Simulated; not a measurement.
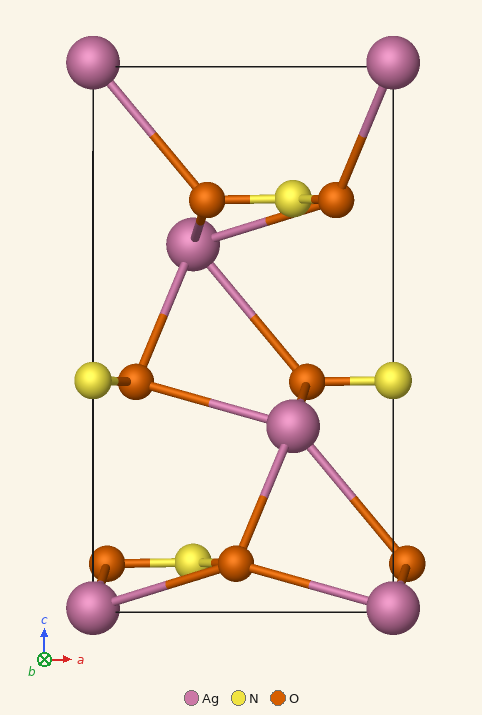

The crystal in a ball-and-stick representation, seen along the b axis. Lines trace the edges of the conventional unit cell.

Lattice parameters: a = 5.058 Å, b = 5.058 Å, c = 7.962 Å, α = 90.00°, β = 90.00°, γ = 120.00°.

Bonding distances used: Ag–O up to 2.74 Å, N–O up to 1.59 Å (cut-off distances).

The composition is AgNO3.

Question: State the lattice type.

Answer: Rhombohedral (trigonal R) lattice; the crystal system is trigonal.

Question: To which atoms is each O bonded?

Answer: Three Ag and one N (about 2.6 Å to Ag, 1.3 Å to N).

Question: What lies around N?

Answer: Three O in a trigonal planar arrangement at about 1.3 Å.

Question: In how many dimensions do the bonds extend?

Answer: The bonds build a three-dimensional framework.

The cell started as a structure as deposited in the Crystallography Open Database. Earlier steps of the study may have refined or changed the cell and positions. A calculation with the program used it as input.

Timing: the r2SCAN single point behind this (5 atoms in its input) needed 6.7 s of wall time on 2 threads (processor not recorded). Launch command: `dft run input.yaml --threads 2 --pin off --max-ram 29491MiB --backend cpu --events-out ev --progress --plain --runs-dir out`. The program was a development build.
